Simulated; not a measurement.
The input:

```
crystal:
  lattice:
    - [2.8621655485, 0.0, 0.0]
    - [0.0, 2.8621655485, 0.0]
    - [0.0, 0.0, 25.5864966455]
  atoms:
    - { symbol: Ni, position: [0.5, 0.5, 0.3322064805] }
    - { symbol: Al, position: [0.0, 0.0, 0.3881376537] }
    - { symbol: Ni, position: [0.5, 0.5, 0.4440688268] }
    - { symbol: Al, position: [0.0, 0.0, 0.5] }
    - { symbol: Ni, position: [0.5, 0.5, 0.5559311732] }
    - { symbol: Al, position: [0.0, 0.0, 0.6118623463] }
    - { symbol: Ni, position: [0.5, 0.5, 0.6677935195] }
basis:
  ecutwfc: 420
kpoints:
  mp_grid: { grid: [10, 10, 1] }
hamiltonian:
  xc: pbesol
scf:
  occupations: { method: gaussian, width: 0.1 }
output:
  forces: true
  eigenvalues: true
  write_density: true
  write_potential: true
  elf: true
  volumetric_format: npy
relax:
  adjacent_minimum: "off"
  f_tol: 0.03
  max_steps: 70
  constraints: [{ sites: [0, 1, 2] }]
efield:
  axis: 3
  dipole_correction: true
  ramp_width: 0.04
```

Launched with:
```bash
dft run input.yaml --threads 2 --pin off --max-ram 5120MiB --backend cpu --events-out ev --progress --plain --runs-dir out
```

What does the potential across the slab give for the work function?

The work function is 4.79 eV on the top face and 4.76 eV on the bottom face. The two vacuum levels nearly agree, so the slab has next to no dipole along its normal. The outermost atoms are 8.5 Å apart, which leaves 17.1 Å of vacuum in a cell 25.6 Å high.

The run has no spin polarisation, so a magnetic state may lie lower.

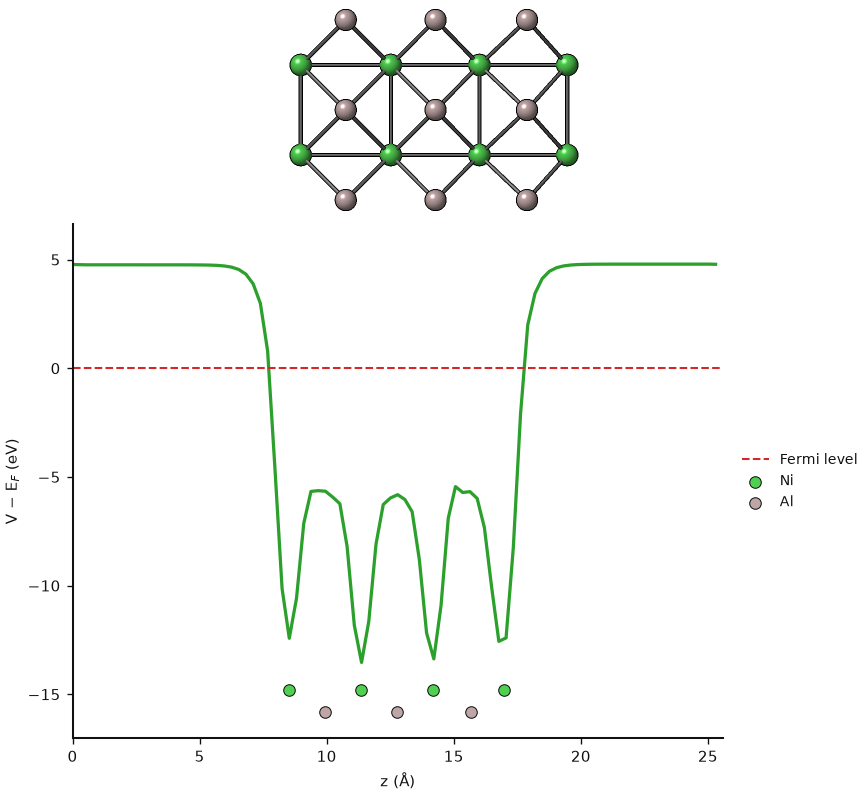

Plane-averaged electrostatic potential energy of an electron across the slab; circles at the bottom mark the heights of the atoms (positions after relaxation). The structure is drawn too.

A run of the PBEsol relaxation behind this (7 atoms in its input) took 57 s of wall time on 2 threads of Intel Xeon Platinum 8488C (Sapphire Rapids), with a peak memory of 0.54 GiB. The host was shared, and the program was a development build.
